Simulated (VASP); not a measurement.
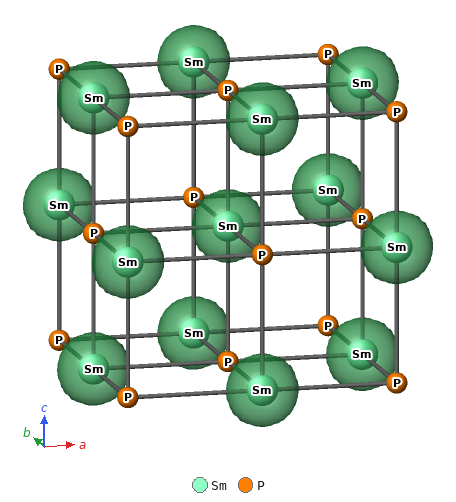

*SmP. Isosurface of the spin density at +0.6 e/Å³ (green), seen slightly off an axis. Sticks mark near contacts.*

Space group Fm-3m; a cell that goes back to a database of computed crystals (as listed there, or changed since), not necessarily the ambient phase; computed pressure about −4 GPa in this cell; spin-polarised.

Level of theory: VASP 6.6.1, Kohn-Sham DFT of a periodic cell, LDA, VASP PAW PBE potentials, recommended.

Core electrons are frozen (PAW), and the valence fields are smoothed inside the atomic spheres.

Q: Which atoms carry the moments, and with what signs?

A: The largest spin moments sit on Sm: +5.2 μB (×4) in one cell of 8 atoms, with smaller moments on other sites: P (up to −0.14 μB): parallel main moments, as the calculation's own cell holds one site of this kind. The cell of the calculation (2 atoms) carries 5.1 μB of net spin moment.

The LDA single point behind this (2 atoms in its input) took 4.2 min (wall time) on one MPI rank of Intel Xeon Platinum 8259CL (Skylake/Cascade Lake). The command was `mpirun -np 1 vasp_std > vasp.out`. The host was shared with other jobs.
